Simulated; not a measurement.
Cell and atoms:

```
Al N
1.0
     3.95600    0.00000    0.00000
     0.00000    3.95600    0.00000
     0.00000    0.00000    3.95600
Al N
4 4
Direct
  0.00000 0.00000 0.00000
  0.00000 0.50000 0.50000
  0.50000 0.00000 0.50000
  0.50000 0.50000 0.00000
  0.50000 0.00000 0.00000
  0.50000 0.50000 0.50000
  0.00000 0.00000 0.50000
  0.00000 0.50000 0.00000
```

Say what kind of structure these coordinates give.

Answer. It has the composition AlN. It is face-centred cubic, space group Fm-3m (No. 225). The arrangement is known as rock salt (NaCl type). Cell content 4 Al, 4 N; Z = 4. The Al atoms are each bonded to six N in an octahedral arrangement at 1.98 Å. Each N has six Al in an octahedral arrangement at 1.98 Å. The bonds build a three-dimensional framework.

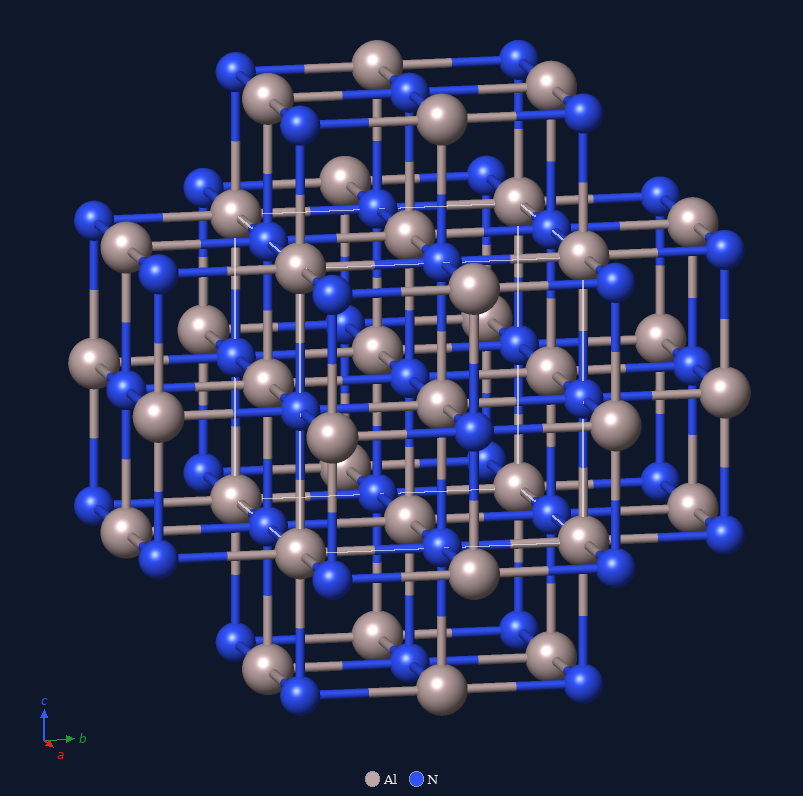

An orthographic ball-and-stick view of the structure, slightly off an axis. The conventional unit cell is drawn as a box. Bonds that leave the box are completed with the atoms at their other ends. Colours: aluminium light grey, nitrogen blue.

The model was built from a structure as deposited in the Crystallography Open Database. Earlier steps of the study, as a rule a relaxation of our own, may have changed the cell and positions, so they can lie some per cent off the listed ones. The program was used for an electronic-structure calculation on it.

At this level of theory the run's own cell isn't at rest (compressed, at 12 GPa), so its distances can differ from those at equilibrium, the more so the softer the solid.

Cost: the run behind this (2 atoms in its input) took 2.9 s of wall time on one thread of Intel Xeon Platinum 8175M (Skylake/Cascade Lake), with a peak memory of 0.35 GiB. The command was `dft run input.yaml --threads 1 --pin off --max-ram 2048MiB --backend cpu --events-out ev --progress --plain --runs-dir out`. The host was shared, so the time is rough. The program was a development build.
